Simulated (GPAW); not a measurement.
# SnS2 (P6_3mc) in GPAW: reference runs

How does SnS2 come out in PBE? The cell is run as given.

Program: GPAW 26.7.0. These are calculated values, not measurements. Logs are shortened: lines on timing, memory, paths and dates and some standing lists are left out, and cuts for length are marked. The log counts tension as positive stress, the text compression.

### Step 1. Starting point

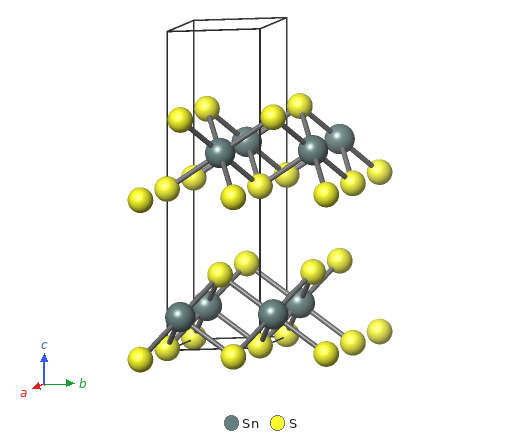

The structure, seen slightly off an axis (tin teal, sulfur yellow).

Measurements of this composition are mostly on another form, of space group No. 164.

### Step 2. Single point, PBE

Input file run.py:

```python
from ase import Atoms
from ase.dft.bandgap import bandgap
from ase.io import write
from ase.units import Bohr, GPa
from gpaw import GPAW, PW
from gpaw.elf import elf_from_dft_calculation

atoms = Atoms(['Sn', 'Sn', 'S', 'S', 'S', 'S'],
              cell=[[3.6758468805, 0.0, 0.0],
                    [-1.8379234402, 3.1833767789, 0.0],
                    [0.0, 0.0, 12.33894862]],
              scaled_positions=[[0.6666666667, 0.3333333333, 0.12501007],
                                [0.3333333333, 0.6666666667, 0.62501007],
                                [0.0, 0.0, 0.50658781],
                                [0.0, 0.0, 0.00658781],
                                [0.3333333333, 0.6666666667, 0.24340412],
                                [0.6666666667, 0.3333333333, 0.74340412]],
              pbc=True)

calc = GPAW(mode=PW(600),
            xc='PBE',
            kpts={'size': (8, 8, 3), 'gamma': True},
            occupations={'name': 'fermi-dirac', 'width': 0.05},
            nbands=43,
            convergence={'density': 1e-05, 'energy': 1e-05},
            maxiter=150,
            txt='gpaw.txt')
atoms.calc = calc
energy = atoms.get_potential_energy()
forces = atoms.get_forces()
stress = atoms.get_stress()
calc.write('gs.gpw')
write('result.traj', atoms)
print(f'Energy: {energy:.6f} eV')
print('Forces (eV/A):')
print(forces.round(4))
print('Stress (GPa):', (stress / GPa).round(3))
print('Fermi level:', round(calc.get_fermi_level(), 4), 'eV')
print(f'Gap: {bandgap(calc)[0]:.4f} eV, direct: {bandgap(calc, direct=True)[0]:.4f} eV')

# fields on the real-space grid
write('density.cube', atoms, data=calc.get_pseudo_density() * Bohr**3)
write('potential.cube', atoms, data=calc.get_electrostatic_potential())
write('elf.cube', atoms, data=elf_from_dft_calculation(calc).data)
```

Potentials or basis: GPAW PAW data sets (gpaw-data 1.2.1), pw.

Launch:

```console
> OMP_NUM_THREADS=1 python run.py
```

gpaw.txt:

```text
__  _  _
 | _ |_)|_||  |
 |__||  | ||/\| - 26.7.0

Input parameters:
  mode=PW(ecut=600.0),
  convergence={'density': 1e-05, 'energy': 1e-05},
  kpts=MonkhorstPack(size=(8, 8, 3), gamma=True),
  maxiter=150,
  nbands=43,
  occupations=Occupations(name='fermi-dirac', width=0.05),
  xc=XC(name='PBE')

Diagonalizing LCAO Hamiltonian
Converting LCAO to pw mode

            S

        Sn

       S

        S

            Sn

       S

Atoms  # Å, Bohr magnetons
|   | symbol |         x |        y |        z |    initial magnetic moments |
|---|--------|-----------|----------|----------|-----------------------------|
| 0 |     Sn |  1.837923 | 1.061126 | 1.542493 | ( 0.0000,  0.0000,  0.0000) |
| 1 |     Sn | -0.000000 | 2.122251 | 7.711967 | ( 0.0000,  0.0000,  0.0000) |
| 2 |      S |  0.000000 | 0.000000 | 6.250761 | ( 0.0000,  0.0000,  0.0000) |
| 3 |      S |  0.000000 | 0.000000 | 0.081287 | ( 0.0000,  0.0000,  0.0000) |
| 4 |      S | -0.000000 | 2.122251 | 3.003351 | ( 0.0000,  0.0000,  0.0000) |
| 5 |      S |  1.837923 | 1.061126 | 9.172825 | ( 0.0000,  0.0000,  0.0000) |

Unit cell  # Å
| periodic |         x |        y |         z |   lengths |     angles |
|----------|-----------|----------|-----------|-----------|------------|
|      yes |  3.675847 | 0.000000 |  0.000000 |  3.675847 |  90.000000 |
|      yes | -1.837923 | 3.183377 |  0.000000 |  3.675847 |  90.000000 |
|      yes |  0.000000 | 0.000000 | 12.338949 | 12.338949 | 120.000000 |

Number of symmetries: 6
Symmetry operations  # r_c * U_cc + t_c -> r_c
|   | kind |            matrix            |
|---|------|------------------------------|
| 0 |  σ   |  1, 1, 0,  0,-1, 0,  0, 0, 1 |
| 1 |  E   |  1, 0, 0,  0, 1, 0,  0, 0, 1 |
| 2 |  C3  |  0, 1, 0, -1,-1, 0,  0, 0, 1 |
| 3 |  σ   |  0,-1, 0, -1, 0, 0,  0, 0, 1 |
| 4 |  σ   | -1, 0, 0,  1, 1, 0,  0, 0, 1 |
| 5 |  C3  | -1,-1, 0,  1, 0, 0,  0, 0, 1 |

BZ-sampling:
  Number of BZ points: 192
  Number of IBZ points: 25

  Monkhorst-Pack size: [8, 8, 3]
  Monkhorst-Pack shift: [0.0625, 0.0625, 0.0]

K-points  # in reciprocal-cell coordinates
|     |                                coordinates |     weight |
|-----|--------------------------------------------|------------|
|   0 | (  0.00000000,   0.00000000,   0.00000000) | 0.00520833 |
|   1 | (  0.00000000,   0.00000000,   0.33333333) | 0.01041667 |
|   2 | (  0.12500000,   0.00000000,  -0.33333333) | 0.03125000 |
|   3 | (  0.12500000,   0.00000000,   0.00000000) | 0.03125000 |
|   4 | (  0.12500000,   0.00000000,   0.33333333) | 0.03125000 |
|   5 | (  0.25000000,  -0.12500000,   0.00000000) | 0.03125000 |
|   6 | (  0.25000000,  -0.12500000,   0.33333333) | 0.06250000 |
|   7 | (  0.25000000,   0.00000000,  -0.33333333) | 0.03125000 |
|   8 | (  0.25000000,   0.00000000,   0.00000000) | 0.03125000 |
|   9 | (  0.25000000,   0.00000000,   0.33333333) | 0.03125000 |
| ... |                                            |            |
|  24 | (  0.50000000,   0.50000000,   0.33333333) | 0.03125000 |

Plane wave coefficients: 4867
Cutoff: 600.0 eV

Spin-components: 1 (collinear spins)
Bands:           43
Projectors:      32
Spin-degeneracy: 2
Datatype:        complex128

Parallelization:
  kpt:    1
  domain: 1
  band:   1

Density:
  Valence electrons: 52.0
  Components: 1
  Grid points: [21 21 70]
  Charge: 0.0  # |e|

Potential:
  Grid points: [21 21 70]

species:
  Sn:
    name:    Tin
    Z:       50.0
    valence: 14
    core:    36
    charge:  0.0  # [|e|]
    compensation charges:
      type: gauss
      rc: 0.38  # [Å]
      lmax: 2
    cutoffs:
      filter: 2.23  # [Å]
      core: 2.35  # [Å]
    projectors
    | kind |    occ | energy [eV] | rcut [Å] |
    |------|--------|-------------|----------|
    |   5s |  2.000 |     -10.538 |    1.201 |
    |   5p |  2.000 |      -3.696 |    1.270 |
    |   4d | 10.000 |     -25.845 |    1.185 |
    |    s |        |      16.674 |    1.201 |
    |    p |        |      23.515 |    1.270 |
    |    d |        |       1.367 |    1.185 |

    Using partial waves for Sn as LCAO basis

  S:
    name:    Sulfur
    Z:       16.0
    valence: 6
    core:    10
    charge:  0.0  # [|e|]
    compensation charges:
      type: gauss
      rc: 0.24  # [Å]
      lmax: 2
    cutoffs:
      filter: 1.77  # [Å]
      core: 1.66  # [Å]
    projectors
    | kind |    occ | energy [eV] | rcut [Å] |
    |------|--------|-------------|----------|
    |   3s |  2.000 |     -17.254 |    0.974 |
    |   3p |  4.000 |      -7.008 |    0.979 |
    |    s |        |       9.957 |    0.974 |
    |    p |        |      20.203 |    0.979 |
    |    d |        |       0.000 |    0.900 |

    Using partial waves for S as LCAO basis

Reference energy: -379451.866204  # eV

eigensolver:
  PPCG
  Converge bands: occupied
  niter=2

density mixing:
  MSR1-Mixer
  Pratt-step length: 0.05
  Maximum mixing coefficient: 0.75
  Old densities: 10
  SVD Regularization: 0.005
  Good broyden scale: 1.0
  Trust region scale: 1.0
  Backstep threshold: 4.0
  History deletion threshold: 6.0
  Fourier metric: weight=20.0, sigma=0.015

occupation numbers:
  Fermi-Dirac:
    width: 0.0500  # eV

poisson solver:
  ecut: 4800.0  # eV

xc functional:
  name: PBE with 2 nearest neighbor stencil

convergence criteria:
[... 6 lines left out ...]
|iter     | |      energy | eigst |  dens |
|---------|-|-------------|-------|-------|
|iter:   1| |  -27.421934 | +0.47 |       |
|iter:   2| |  -27.496207 | -1.23 | -1.13 |
|iter:   3| |  -27.003438 | -1.70 | -1.18 |
|iter:   4| |  -26.869990 | -2.30 | -1.46 |
|iter:   5| |  -26.810637 | -2.55 | -1.76 |
|iter:   6| |  -26.802579 | -3.62 | -2.31 |
|iter:   7| |  -26.799622 | -4.54 | -2.56 |
|iter:   8| |  -26.799641 | -5.10 | -3.04 |
|iter:   9| |  -26.799640c| -6.17 | -3.67 |
|iter:  10| |  -26.799640c| -7.03 | -4.01 |
|iter:  11| |  -26.799640c| -7.88c| -4.55 |
|iter:  12| |  -26.799640c| -8.32c| -5.08c|

Converged in 12 steps
Energy contributions relative to reference atoms: (reference = -379451.866204)

Energy contributions:
  Kinetic:          42.519073
  Coulomb:         -39.219744
  Zero:              0.234866
  External:          0.000000
  Xc:              -30.333834
  Entropy:          -0.000000
  Spinorbit:         0.000000
  ----------------------------
  Free energy:     -26.799640
  Extrapolated:    -26.799640

dipole moment: (-11.810183, -20.455845, -37.835631)  # |e|*Ang

Fermi level: 4.624
Eigenvalues  # (at kpt = [0.000, 0.000, 0.000])
| band index |      eig [eV] | occ [0-2] |
|------------|---------------|-----------|
|          0 |       -16.946 |     2.000 |
|        ... |               |           |
|         18 |         3.251 |     2.000 |
|         19 |         3.313 |     2.000 |
|         20 |         3.313 |     2.000 |
|         21 |         3.634 |     2.000 |
|         22 |         3.634 |     2.000 |
|         23 |         3.707 |     2.000 |
[... 8 lines left out ...]
|         32 |         9.260 |     0.000 |
|         33 |         9.260 |     0.000 |
|        ... |               |           |
|         42 |        15.543 |     0.000 |

Gap: 1.426 eV
Transition (v -> c):
  (s=0, k=5, n=25, [0.25, -0.12, 0.00]) -> (s=0, k=23, n=26, [0.50, 0.50, 0.00])
Direct/indirect transitions are different
Direct gap: 1.644 eV
Transition at: (s=0, k=23, n=25, [0.50, 0.50, 0.00])

Forces  # eV/Ang
|        x |        y |        z |
|----------|----------|----------|
|  0.00000 | -0.00000 |  0.00120 |  # Sn   0
|  0.00000 |  0.00000 |  0.00149 |  # Sn   1
|  0.00000 |  0.00000 | -0.20096 |  # S    2
|  0.00000 |  0.00000 | -0.20106 |  # S    3
| -0.00000 | -0.00000 |  0.19974 |  # S    4
|  0.00000 |  0.00000 |  0.19935 |  # S    5

Stress tensor  # eV/Ang^3
|         x |         y |         z |
|-----------|-----------|-----------|
| -0.011155 |  0.000000 |  0.000000 |
|  0.000000 | -0.011155 |  0.000000 |
|  0.000000 |  0.000000 | -0.013445 |

# Writing to gs.gpw (mode='')
```

Wall time 1.8 min (1 thread of Arm Neoverse V2, shared host); peak memory 0.29 GiB.

What came out:

```yaml
Free_energy: -26.7996 eV
Pressure: 1.9 GPa
Largest_force: 0.201 eV/Å
Band_gap_on_the_k_mesh: 1.43 eV, indirect (least direct gap 1.64 eV)
```

Forces in eV/Å, atoms in the order of the input:
```
Sn   0.000  0.000  0.001
Sn   0.000  0.000  0.001
S    0.000  0.000 -0.201
S    0.000  0.000 -0.201
S    0.000  0.000  0.200
S    0.000  0.000  0.199
```

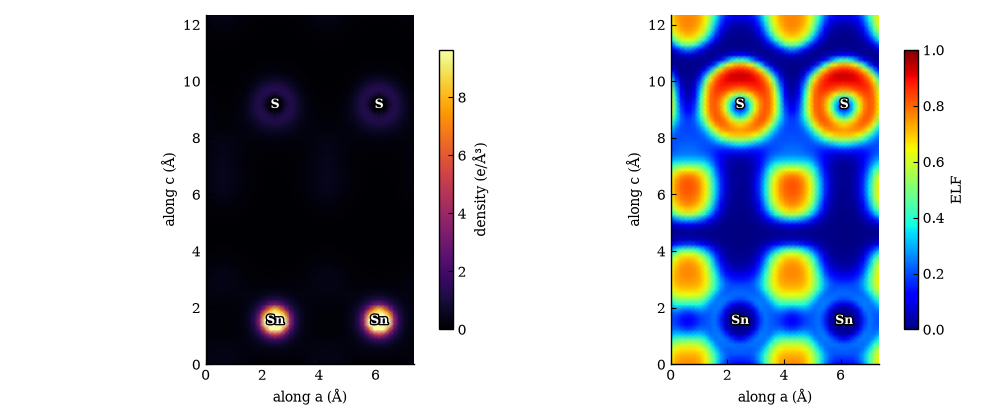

Density (left) and ELF (right) in the ac plane at y = 0.333 (fractional), which holds Sn and S. Only atoms in the plane are labelled; the density scale stops at 9.63 e/Å³. Both are smooth PAW fields of the valence electrons: close to the nuclei they are not physical.

The highest ELF values outside the cores: 0.93 beside S, off the lines to its neighbours, 1.1 Å from S; 0.85 on the S–Sn line, 0.9 Å from S.

Caveat: spin-orbit coupling is left out, which moves the levels of the heavy elements; an odd mesh through Γ misses points on the zone boundary, where band edges often lie; this functional lacks dispersion, which binds the layers, so the pressure and a relaxed spacing across them are unreliable.
